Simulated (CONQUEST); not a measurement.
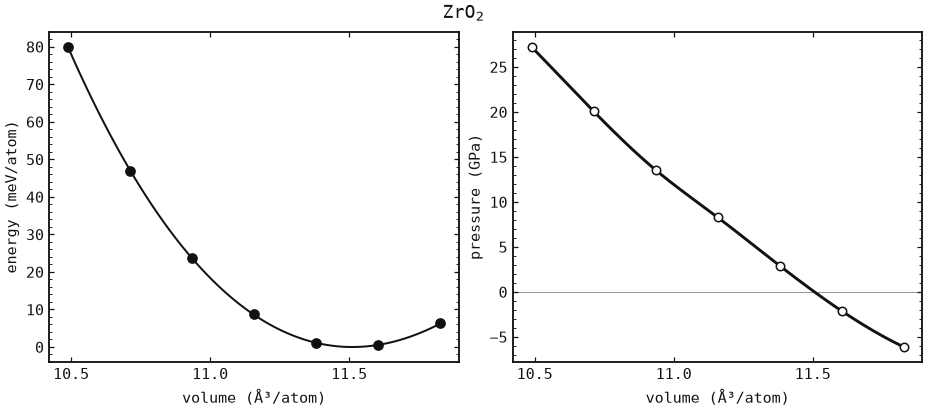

The picture above shows the energy and pressure against volume for ZrO₂, space group P4_2/nmc (No. 137).

Cell as given: a = 3.596 Å, b = 3.596 Å, c = 5.177 Å, α = 90.00°, β = 90.00°, γ = 90.00°; 6 atoms.

Computed with CONQUEST 1.3: DFT in numerical atomic orbitals with pseudopotentials, no spin polarisation; energies at scaled volumes of the given cell, shape and fractions fixed, counted from the fit's minimum, third-order Birch-Murnaghan fit. Level: PBE.

```tsv
setting	value
k mesh	7×7×5
occupations	Fermi–Dirac
smearing width	0.05 eV
potentials	PseudoDojo NC PBE
program settings	basis SZ, grid points 40,40,60
```

Q: How stiff is the solid, and where is its volume at rest?

A: A third-order Birch–Murnaghan fit gives V0 = 11.51 Å³/atom, B0 = 241 GPa and B′ = 4.1.

Q: How does the pressure vary with volume?

A: It falls from 27.23 GPa at volume 10.49 Å³/atom to −6.13 GPa at 11.83 Å³/atom, and changes sign near 11.51 Å³/atom.

Caveats: small atomic basis; the atomic fractions, and in a volume scan the shape, are frozen while scaling, which makes layered, chain and framework solids too stiff.

The PBE equation of state behind this took 8.2 min of wall time on one thread of AMD EPYC 7R43 (Zen 3). The host was shared with other jobs.
